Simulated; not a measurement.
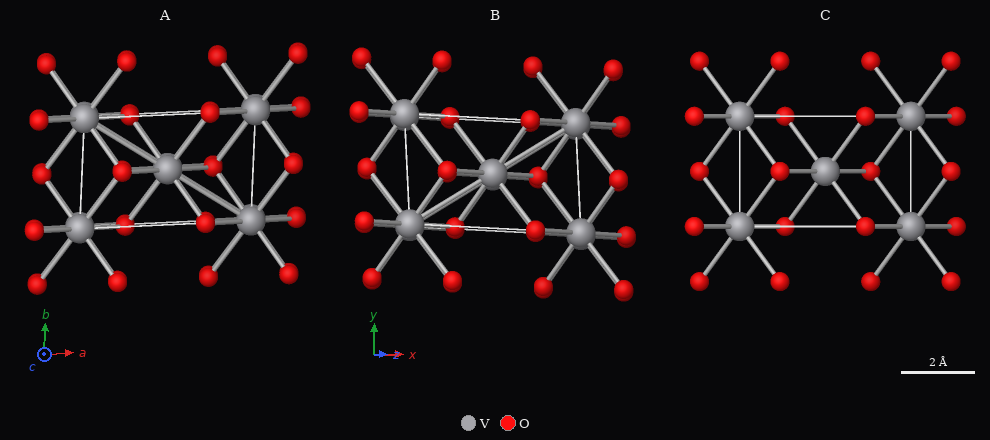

A scan of crystalline VO2 (C2/m): the cell is strained in shear in the xy plane, with the atoms kept at their fractional coordinates. x, y and z are the Cartesian axes of the input. The picture is a ball-and-stick view of the conventional cell (2 times the calculation's cell), seen along the c axis. Lengths and directions refer to the drawn axes.

These are results of DFT PBE+U+D3(BJ), scalar-relativistic, plane waves, PAW, not measurements. (plane-wave cutoff 420 eV; k-point mesh 10 × 10 × 6; occupations gaussian; smearing width 0.05 eV; U V 3.25 eV; collinear spin). Energies (free energies at the smearing named) are counted from the relaxed crystal.

Question: Rank the frames from lowest to highest energy.

Answer: Lowest first: C (the strain 0.00, 0.0 meV/atom), A (the strain 0.0875, 42.7 meV/atom), B (the strain −0.10, 55.8 meV/atom). Over the whole scan: the lowest computed point lies at the strain 0.00 (0.0 meV/atom). The end points stand at 55.8 meV/atom (−0.10) and 55.8 meV/atom (0.10). The distortion takes the space group from C2/m to P-1. At the strain −0.10 the cell of the drawing goes a 4.960 → 4.966 Å, b 3.049 → 3.052 Å, c 4.649 → 4.650 Å, α 90.0° → 88.2°, γ 90.0° → 95.7°.

Time and hardware: 7 of the runs behind this (PBE+U+D3(BJ) single point; inputs of 3 atoms) needed 44 to 89 s of wall time each (median 46 s), on one thread of AMD EPYC 9R45 (Zen 5) or Arm Neoverse V2. Launch command: `dft run input.yaml --threads 1 --pin off --max-ram 2560MiB --backend cpu --events-out ev --progress --plain --runs-dir out`. The hosts were shared with other jobs. The program was a development build.
